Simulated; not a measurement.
Single-point calculation, with input and output: Ta

The run: single-point calculation of Ta (1 atom in the cell). Method and program: DFT r2SCAN, scalar-relativistic, plane waves, PAW, no spin polarisation.

The structure derives from an entry of the Crystallography Open Database. Figures and captions count atoms from 1; the log counts them from 0 in places.

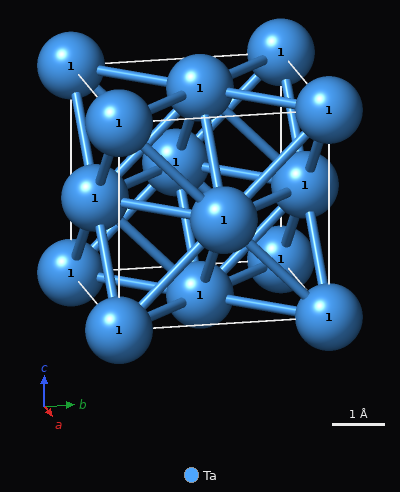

*The structure (ball-and-stick view of the cell 4 times as large as that of the calculation, set on its symmetry axes, seen slightly off an axis; atoms are numbered from 1 in the order of the input). An atom can appear more than once, as a periodic image.*

## Key numbers

| quantity | value |
| --- | --- |
| outcome | converged |
| space group (tolerance 0.01 Å) | Fm-3m (225) |
| electrons treated | 13 |
| free energy | −9944.0816 eV |
| Fermi energy | 18.202 eV |
| gap on the k-point mesh | none (metallic) |
| pressure | −0.04 GPa |
| largest force (length of the vector) | under 0.001 eV/Å |
| hardware | 2 threads of Intel Xeon @ 2.70GHz, 189 GiB of memory available, shared host |
| wall time | 2.5 s (CPU time 4.2 s) |
| peak memory | 0.38 GiB |

## Notes

Spin–orbit coupling is left out, which matters for Ta.

## The input
```yaml
crystal:
  lattice:
    - [0.0, 2.1039285557, 2.1039285557]
    - [2.1039285557, 0.0, 2.1039285557]
    - [2.1039285557, 2.1039285557, 0.0]
  atoms:
    - { symbol: Ta, position: [0.0, 0.0, 0.0] }
basis:
  ecutwfc: 500
kpoints:
  mp_grid: { grid: [14, 14, 14] }
hamiltonian:
  xc: r2scan
scf:
  occupations: { method: gaussian, width: 0.15 }
output:
  forces: true
  stress: true
  eigenvalues: true
  write_density: true
  write_potential: true
  elf: true
  volumetric_format: npy
```

Launch command:
```bash
dft run input.yaml --threads 2 --pin off --max-ram 5120MiB --backend cpu --events-out ev --progress --plain --runs-dir out
```

## Output
```
Engine: dft, x86_64-unknown-linux-gnu
Pseudopotentials: kind: paw
Pseudopotential: Ta, paw, valence charge 13, recommended cutoff 500 eV (meta_gga), Ta.paw
Functional definition: r2SCAN
  parameter k0 = 0.174
  parameter k1 = 0.065
  parameter a1 = 4.9479
  exchange = r2scan_x(k0 = k0, k1 = k1, a1 = a1)
  correlation = r2scan_c
Crystal: 1 atoms, lattice volume = 18.626 Å³
Basis set: ecut = 500 eV, 459 PW (Γ), exchange–correlation on 96×96×96 points (64 copies of the dense FFT grid, shifted against one another)
Bands: 11, of which v1, the nominal top of the filled ones, is band 7 counted from 1 (6 counted from 0)
Symmetry: 48 space group operations
Space group: Fm-3m (ITA 225), of the structure as read, at distance tolerance 2.7e-5 Å
k-points: 104 of 2744
Non-local potential: Ta, projectors of the file, l = 0: 3, l = 1: 2, l = 2: 2, l = 3: 1
PAW form: soft (Blöchl's): semilocal exchange-correlation on the pseudo side does not see the compensation charge
PAW frozen core: Ta, regenerated for the run's functional (the file was generated under x = pbe(κ = 0.804, μ = 0.2195149727645171), c = pbe(β = 0.06672455060314922))
PAW one-centre angular grid: Ta, 590 points (default); XC on 160 Gauss nodes
Initial density: superposition of atomic densities (neutral atoms: chi_scale 0, normalization atom), corrected by the library's trained network
Initial wavefunctions: pseudopotential atomic-orbital guess
Functional: x = r2scan, c = r2scan; τ floored in thin density (d = 2e-4 eV/Å³)
SCF iter   1: F=—  HF=-9944.062033 eV  |F-HF|=—  |Δ(HF+E_count)|=         —  Δρ=6.82e-3  dr2=2.53e-3  dr2_τ=1.60e-2  ethr=1.77e-3  ⟨swp⟩=5.2  Hψ=6661  notcnv=0
preconditioner: auto → none  [metal: Δε(μ)=0.009 eV  Ē_g=8.328 eV  σ=0.150 eV  W_gap=0.03  n_scr=0 (ndim 8)  ℏωp=19.2 eV  f_vac=0.000  D(μ)=1.04/eV (n_scr^D=14)]
SCF iter   2: F=—  HF=-9944.080433 eV  |F-HF|=—  |Δ(HF+E_count)|=   1.84e-2  Δρ=4.26e-3  dr2=1.13e-3  dr2_τ=2.95e-4  ethr=1.95e-5  ⟨swp⟩=2.5  Hψ=2572  notcnv=0
SCF iter   3: F=—  HF=-9944.081469 eV  |F-HF|=—  |Δ(HF+E_count)|=   1.04e-3  Δρ=1.24e-3  dr2=1.38e-4  dr2_τ=4.46e-5  ethr=8.72e-6  ⟨swp⟩=2.0  Hψ=1677  notcnv=0
SCF iter   4: F=—  HF=-9944.081560 eV  |F-HF|=—  |Δ(HF+E_count)|=   9.08e-5  Δρ=3.65e-4  dr2=1.12e-5  dr2_τ=2.36e-6  ethr=1.06e-6  ⟨swp⟩=2.0  Hψ=1678  notcnv=0
SCF iter   5: F=—  HF=-9944.081568 eV  |F-HF|=—  |Δ(HF+E_count)|=   7.75e-6  Δρ=1.22e-4  dr2=1.25e-6  dr2_τ=2.61e-7  ethr=8.59e-8  ⟨swp⟩=1.5  Hψ=1347  notcnv=0
SCF iter   6: F=-9944.081569 eV  HF=-9944.081569 eV  |F-HF|=1.28e-9  |Δ(HF+E_count)|=   5.34e-7  Δρ=6.65e-6  dr2=3.89e-9  dr2_τ=1.06e-10  ethr=7.69e-10  ⟨swp⟩=7.6  Hψ=6727  notcnv=0
SCF 1 converged in 6 iterations: F = -9944.081569 eV  dr2 = 3.89e-9
  greatest PAW one-centre occupation: 0.998 electrons in one spin orbital (limit 2), on the Ta atom at site 0 (counted from 0), in its partial waves of l = 0
```

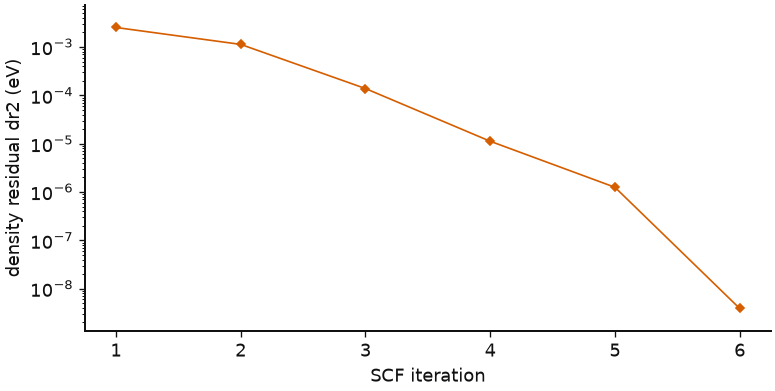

*Convergence of the self-consistent field: density residual dr2 against the SCF iteration.*

The residual falls at every step.

```
SCF converged after 6 iterations
Free energy (F): -9944.081569 eV
Harris-Foulkes:  -9944.081569 eV  (|F-HF|=1.28e-9)
Internal energy: -9944.070154 eV  (E = F + TS)
E sigma→0 (E₀):  -9944.075861 eV
Entropy (-TS):   -0.011415 eV (-11.415 meV/atom)
Fermi energy:    18.201733 eV
--- Per-component energies (eV) ---
  E_band       = -125.824949
  E_kinetic    = 365.995885
  E_local      = -566.382305  (includes V_loc(G=0)·N_el)
  E_nonlocal   = 14.331569
  E_hartree    = 195.304679
  E_xc         = -204.084107
  E_vxc        = -221.460976  (∫ρ·V_xc dr)
  E_paw        = -8422.692546  (= ΣΔE_a)
  E_vpaw       = -120.025959  (= ΣTr[D̂ρ^β])
  E_aug_tail   = 0.000086  (compensation charges beyond the density's cutoff)
  E_vtau       = 11.107959  (kinetic-family band-sum trace: ∫τ·v_τ [+ j·A + Jᵃ·Aᵃ] dr)
  E_ewald      = -1325.787135
  E_core_change = -0.756280  (= ΣΔE_core)
  E_smearing   = -0.011415  (= −TS)
  E_closure    = 0.000000  (closes the sum)
  Σ components = -9944.081569   (vs F -9944.081569, Δ=0.00e0)
--- Forces (eV/Å), atoms counted from 1 ---
  atom   1  Ta    -0.00000000    -0.00000000    -0.00000000
  max |Σ_I F_I| component: 2.26e-32 eV/Å
--- Stress (GPa, compression-positive) ---
       -0.044846      -0.000000      -0.000000
       -0.000000      -0.044846       0.000000
       -0.000000      -0.000000      -0.044846
  P = ⅓ Tr σ = -0.0448 GPa (-0.448 kbar)
--- Band table (eV; the first three rows and the last of 104) ---
  k-point 0: bands = ["-51.2299", "-16.5394", "-16.5394", "-16.5394", "9.6193", "18.6973", "18.6973", "18.6973", "21.9852", "21.9852", "30.8064"]
  k-point 1: bands = ["-51.2250", "-16.5977", "-16.5467", "-16.5467", "9.8335", "18.5035", "18.7985", "18.7985", "21.8840", "21.8840", "31.2543"]
  k-point 2: bands = ["-51.2111", "-16.7585", "-16.5671", "-16.5671", "10.4410", "18.0425", "19.0349", "19.0349", "21.7011", "21.7011", "32.2629"]
  k-point 103: bands = ["-51.0960", "-17.3276", "-17.1859", "-16.9477", "15.1606", "16.3302", "17.5395", "20.6472", "24.9726", "28.4520", "28.7736"]
```

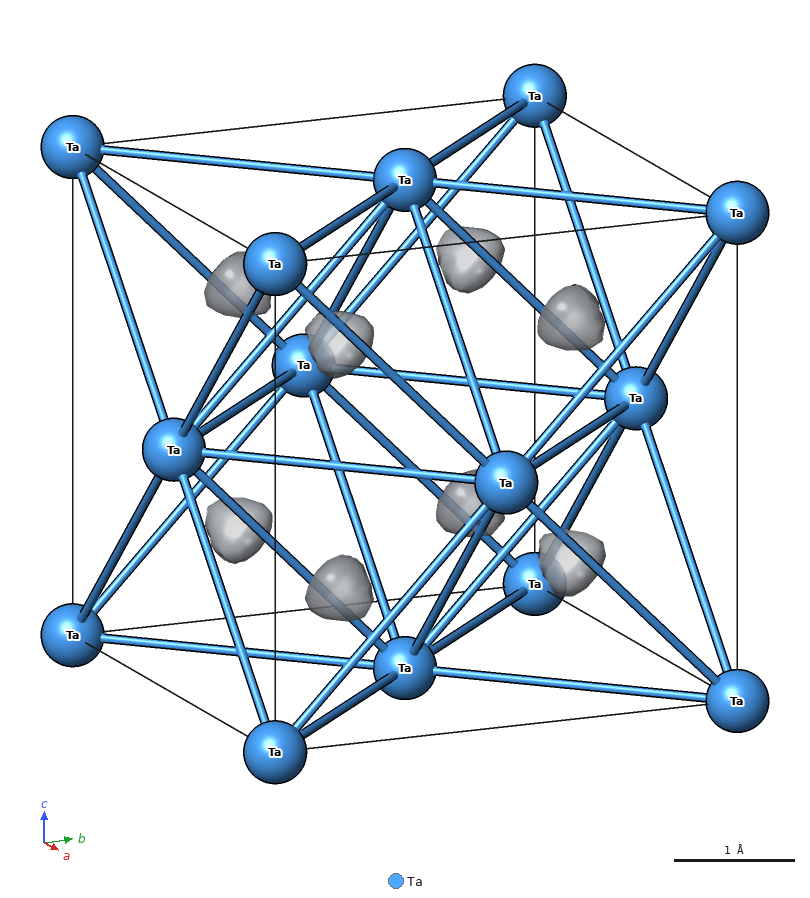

*Isosurface of the electron localisation function at 0.65 (grey), seen slightly off an axis. Only the valence region is drawn (cores and ρ < 0.01 e/Å³ removed). Sticks mark near contacts. The outline is the cell set on symmetry axes.*

Along the contacts the grid gives the following. Ta–Ta (2.98 Å): the ELF is about 0.30 at the midpoint; no shared electron pair. In a PAW calculation such maps are meaningful between the atoms, not at the nuclei.

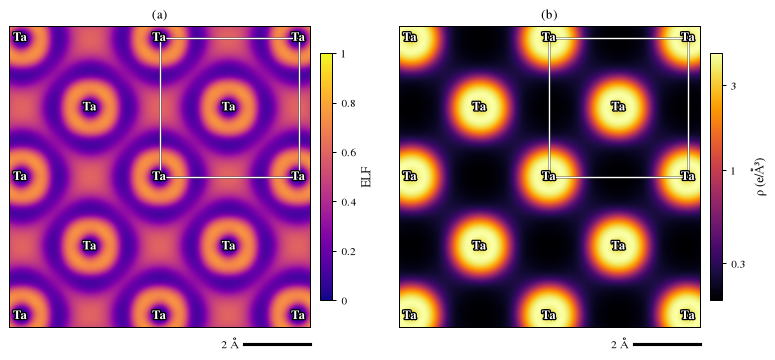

*(a) electron localisation function; (b) valence charge density (pseudo) on the (001) plane of the conventional cell.*

Atoms in the plane: Ta. Ta–Ta (2.98 Å): the density is about 0.27 e/Å³ at the midpoint; the ELF is about 0.30 at the midpoint (no shared electron pair). Away from the nuclei the density in this plane falls to 0.19 e/Å³ at its lowest. The strong features right at Ta lie inside the PAW spheres (semicore, d or f shells) and say nothing about bonding.
